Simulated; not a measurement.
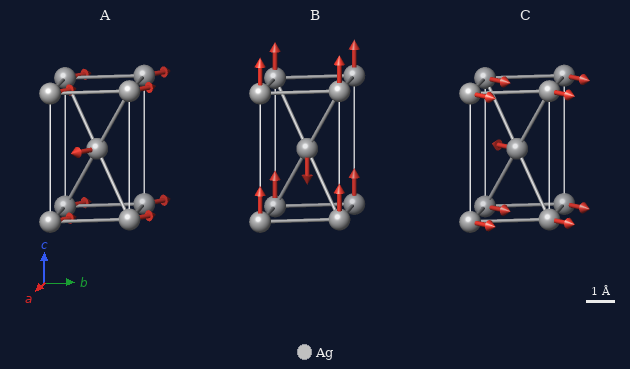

Three modes of crystalline Ag at the zone centre of a doubled cell, in no order. The red arrows give the relative displacements of the atoms. Style: ball-and-stick. Shown: the cell of the calculation, slightly off an axis.

The calculation used an electronic-structure code, DFT PBEsol, scalar-relativistic, plane waves, PAW. Set-up: plane-wave cutoff 420 eV; k-point mesh 18 × 18 × 10; occupations gaussian; smearing width 0.15 eV; no spin polarisation.

> Rank the modes by frequency, softest first.

A (27i cm⁻¹), C (97 cm⁻¹), B (142 cm⁻¹). A, non-degenerate: All motion is along [1 −1 0] of the drawn cell; atoms of one kind move against one another, with no net shift of their sublattice. C, non-degenerate: All motion is along [1 1 0] of the drawn cell; atoms of one kind move against one another, with no net shift of their sublattice. B, non-degenerate: All motion is along c of the drawn cell; atoms of one kind move against one another, with no net shift of their sublattice. The crystal is metallic in this run.

Time and hardware: the PBEsol phonon run behind this took 31 s (wall time) on 2 threads of Intel Xeon 6975P-C (Granite Rapids), with a peak memory of 1 GiB. The command was `dft run input.yaml --threads 2 --pin off --max-ram 5120MiB --backend cpu --events-out ev --progress --plain --runs-dir out`. The host was shared, and the program was a development build.
